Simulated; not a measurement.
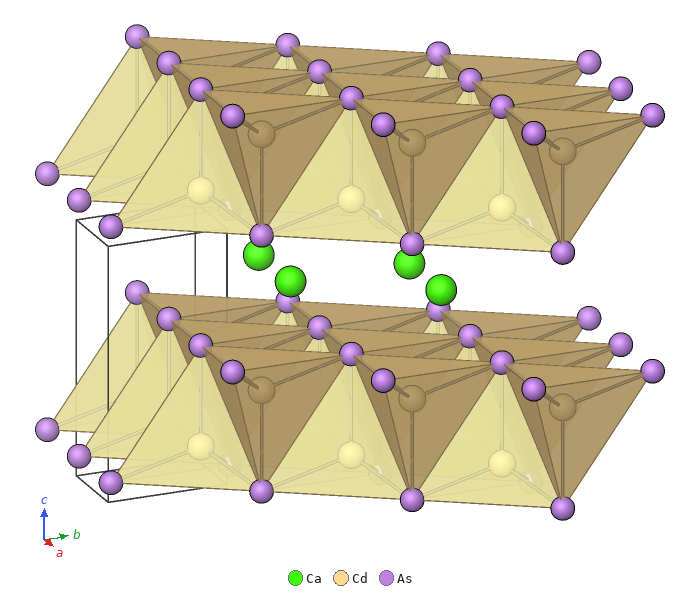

Polyhedra are drawn about Cd (bonds: As–Cd below 3.2 Å); other atoms are plain spheres.

The compound is CaCd2As2 (space group P-3m1, No. 164), taken as a calculation's input that goes back to an entry of the Crystallography Open Database (an earlier step may have relaxed or displaced it).

Sharing among the drawn polyhedra:

```json
{"site": "Cd", "polyhedron": "CdAs4 tetrahedron", "corner-sharing neighbours": "6", "edge-sharing": "3", "face-sharing": "0", "bond (Å)": "2.70–2.84"}
```

They form layers of corner- and edge-sharing tetrahedra parallel to (001). Their corner atoms also have Ca as close neighbours (those links are not drawn).

Run time: the run behind this (5 atoms in its input) needed 77 s (wall time) on 2 threads (processor not recorded). The program was a development build.
